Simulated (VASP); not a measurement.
```
Ge Se
1.0
     5.65420    0.00000    0.00000
     0.00000    5.65420    0.00000
     0.00000    0.00000    5.65420
Ge Se
4 4
Cartesian
  0.0000 0.0000 0.0000
  2.8271 2.8271 0.0000
  2.8271 0.0000 2.8271
  0.0000 2.8271 2.8271
  2.8271 0.0000 0.0000
  0.0000 2.8271 0.0000
  0.0000 0.0000 2.8271
  2.8271 2.8271 2.8271
```

Space group Fm-3m; a structure from a database of computed crystals, not necessarily the ambient phase.

Method: Kohn-Sham DFT of a periodic cell, PBE, VASP PAW PBE potentials, recommended in VASP.

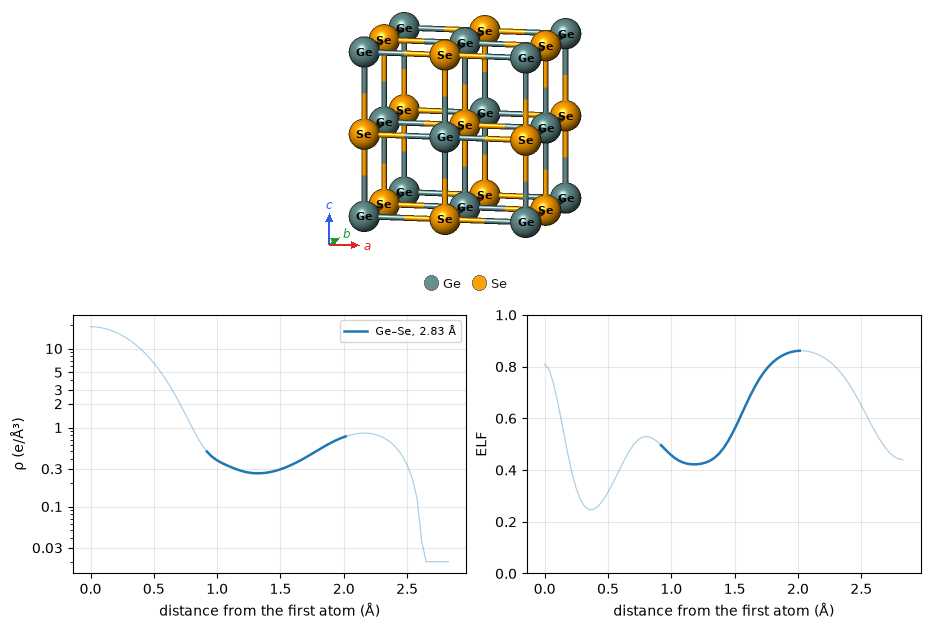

GeSe. Valence pseudo-density and electron localisation function along straight lines between neighbouring atoms. Thin, pale parts lie inside the atomic spheres. The structure is drawn too.

Core electrons are frozen (PAW), and the valence fields are smoothed inside the atomic spheres.

What can be read from the curves?

Answer. Ge–Se (2.83 Å): ρ is about 0.27 e/Å³ halfway; the ELF is about 0.50 at the midpoint.

Cost: the PBE single point behind this (2 atoms in its input) took 8.2 s (wall time) on one MPI rank of Intel Xeon Platinum 8488C (Sapphire Rapids). Command: `mpirun -np 1 vasp_std > vasp.out`. The host was shared, so the time is rough.
